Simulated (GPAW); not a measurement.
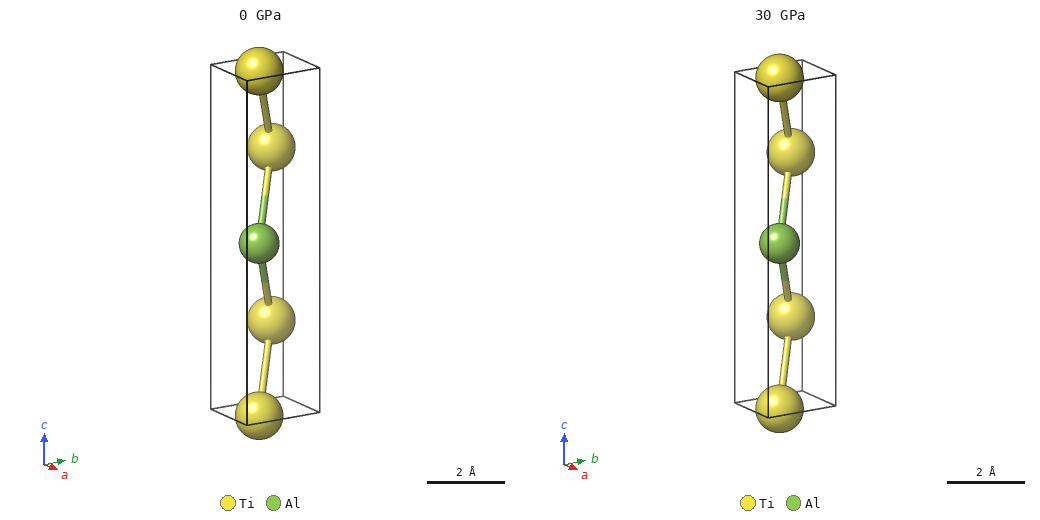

Ti₃Al, space group P-6m2 (No. 187), relaxed (cell and atoms) under a series of hydrostatic pressures; the conventional cell is drawn at the lowest and the highest, to one scale (sticks follow a distance rule). The start was a structure listed in the Materials Project. It needn't be the stable form of this composition.

Alike in all runs: GPAW 26.7.0; functional PBEsol; potentials PAW data sets generated in the run's folder for this functional; cutoff 600 eV; k mesh 7 × 7 × 2 on the run's cell of 4 atoms; occupations fermi-dirac, width 0.05 eV; no spin polarisation; no spin-orbit coupling.

| pressure (GPa) | volume (Å³/atom) | a (Å) | c (Å) |
| --- | --- | --- | --- |
| 0.0 | 16.575 | 2.897 | 9.121 |
| 1.9 | 16.311 | 2.880 | 9.084 |
| 4.9 | 15.929 | 2.854 | 9.033 |
| 10.1 | 15.358 | 2.813 | 8.963 |
| 20.1 | ? | ? | ? |
| 30.1 | 13.700 | 2.688 | 8.760 |

Question: Fit a third-order Birch-Murnaghan equation to the rows given and use it to fill in the volume that is left out.

Answer: The fit gives V0 = 16.57 Å³/atom, B0 = 117 GPa and B0′ = 3.2, which puts the volume at 20.1 GPa at 14.44 Å³/atom. The run gave volume 14.440 Å³/atom; a 2.745 Å; c 8.850 Å.

Question: Which axis yields most up to 30 GPa?

Answer: The a axis: a −7.2 %, c −4.0 %, against −17.3 % in volume.

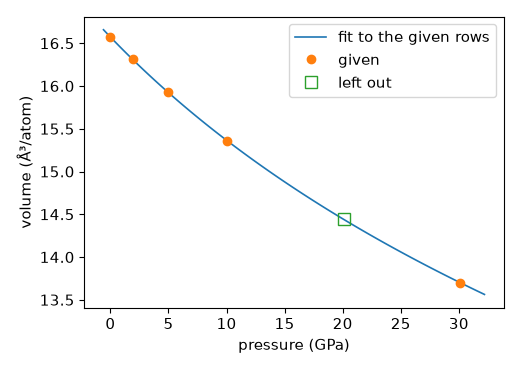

Volume against pressure, with the fit. The structure was kept in its own symmetry, so a change to another phase within this range wouldn't be seen.

Caveat: the grids may change between steps.

Time and hardware: 6 timed runs behind this (PBEsol cell relaxation; inputs of 4 atoms) needed 96 s to 2.8 min of wall time each (median 2.6 min), on one thread of Intel Xeon Platinum 8488C (Sapphire Rapids). The hosts were shared, so the times are rough.
